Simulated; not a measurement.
BP

Input file:

```
crystal:
  lattice:
    - [3.1908164429, 0.0, 0.0]
    - [-1.5954082215, 2.7633280983, 0.0]
    - [0.0, 0.0, 5.295366059]
  atoms:
    - { symbol: B, position: [0.6666666667, 0.3333333333, 0.5004301998] }
    - { symbol: B, position: [0.3333333333, 0.6666666667, 0.0004301998] }
    - { symbol: P, position: [0.6666666667, 0.3333333333, 0.8745698002] }
    - { symbol: P, position: [0.3333333333, 0.6666666667, 0.3745698002] }
kpoints:
  mp_grid: { grid: [6, 6, 4] }
hamiltonian:
  xc: hse06
scf:
  occupations: { method: fermi_dirac, width: 0.02 }
relax:
  f_tol: 0.005
  cell: {}
output:
  write_density: true
  write_potential: true
  elf: true
  volumetric_format: npy
```

Command:

```sh
dft run input.yaml --threads 2 --pin off --max-ram 2211MiB --backend cpu --events-out ev --progress --plain --runs-dir out
```

Below, planes, directions and counts refer to the conventional cell (a = 3.18 Å, b = 3.18 Å, c = 5.28 Å, α = 90.00°, β = 90.00°, γ = 120.00°).

The fields are those of the relaxed geometry.

Space group P6₃mc; a structure from a database of computed crystals, not necessarily the ambient phase; started from the database structure prototype, which need not be the ambient phase.

Computed with DFT, HSE06, plane waves, PAW.

Q: What will maps of the valence pseudo-density and electron localisation function show?

A: B–P (1.98 Å): ρ at the midpoint is about 0.89 e/Å³; the ELF peaks at about 1 between the atoms; localised, covalent bonding.

Q: Does the calculation give a band gap?

A: It is gapped, with a Kohn–Sham gap of 1.7 eV on the k-point mesh, an upper bound to the gap of this method.

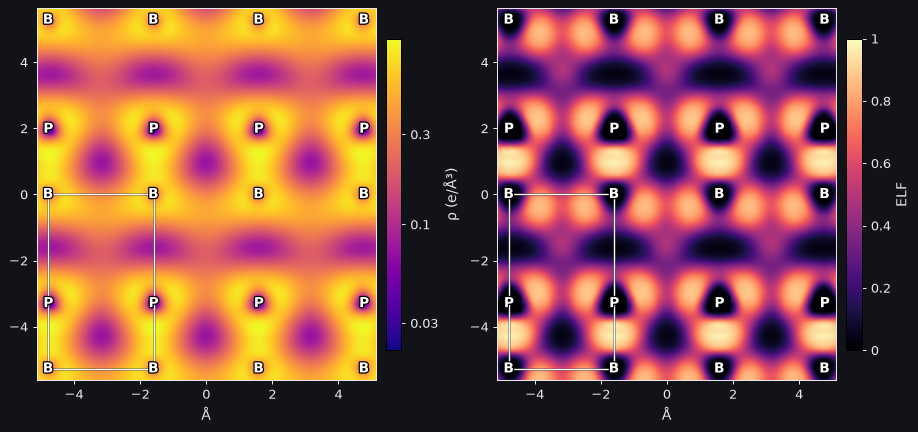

Computed valence pseudo-density and electron localisation function on the (100) plane of the conventional cell, in this order. Atoms just off the plane (B, 0.9 Å away and P, 0.9 Å away) can leave unmarked features too.

In a PAW calculation such maps are meaningful between the atoms, not at the nuclei.

Run time: the HSE06 relaxation behind this (4 atoms in its input) needed 1.7 min of wall time on 2 threads of Arm Neoverse N1, with a peak memory of 0.93 GiB. The host was shared with other jobs. The program was a development build.
